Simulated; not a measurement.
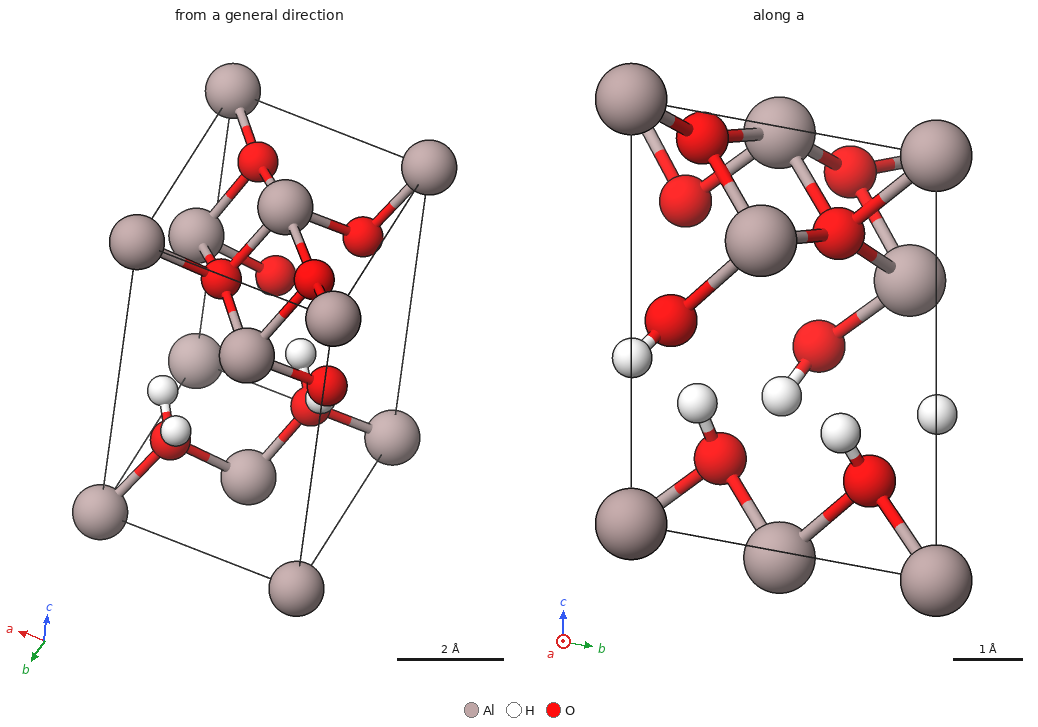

This ball-and-stick model is shown from a general direction and along the a axis. One unit cell is framed, with atoms on its boundary repeated.

The cell is given by a = 4.709 Å, b = 4.709 Å, c = 6.308 Å, α = 98.06°, β = 98.06°, γ = 104.42°.

A stick is drawn for Al–O up to 2.36 Å, H–O up to 1.27 Å (cut-off distances).

The composition is AlHO$_{2}$.

To which atoms is each H bonded?

Answer. One O at about 1.0 to 1.1 Å.

Does the bonding give isolated units, chains, sheets or a framework?

Answer. The bonds build AlHO2 layers parallel to (001).

The structure comes from a structure as deposited in the Crystallography Open Database. The cell was then strained or its atoms displaced on purpose. The program was used for an electronic-structure calculation on it.

At this level of theory the cell isn't at rest (force components up to 2.5 eV/Å), so its distances can differ from those at equilibrium, the more so the softer the solid.
